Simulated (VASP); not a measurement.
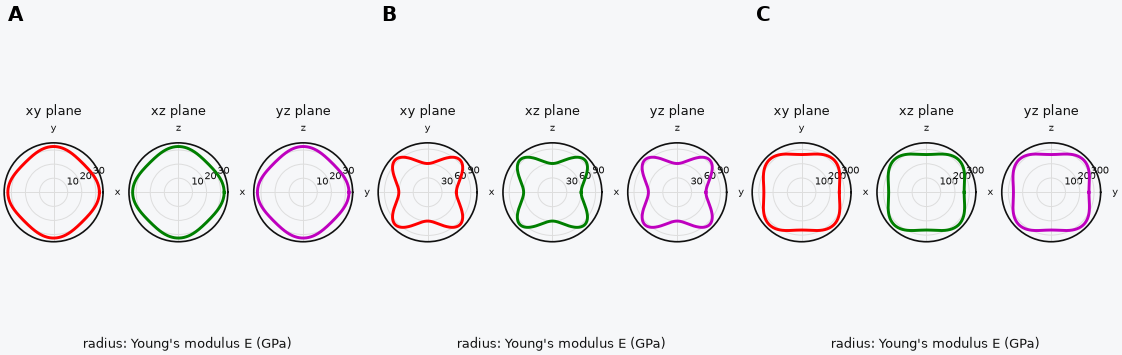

Each panel shows the Young's modulus as a function of direction in the xy, xz and yz planes for one of these solids: BAs, F-43m (No. 216), 13.7 Å³/atom; TiAs, F-43m (No. 216), 23.6 Å³/atom; ZnS, F-43m (No. 216), 19.6 Å³/atom.

Calculation (VASP 6.6.1): plane-wave DFT, no spin polarisation; elastic constants in Voigt order on the axes of the given cell. Level: r2SCAN.

Which panel belongs to which solid?

A is TiAs (E along x, y, z: 32.5, 32.5, 32.5 GPa); B is ZnS (E along x, y, z: 59.9, 59.9, 59.9 GPa); C is BAs (E along x, y, z: 264, 264, 264 GPa).

Cost: 3 timed runs behind this (r2SCAN elastic-constant) took 15 to 51 min of wall time each, on one MPI rank of Intel Xeon 6975P-C (Granite Rapids) or Intel Xeon Platinum 8259CL (Skylake/Cascade Lake). Shared hosts.
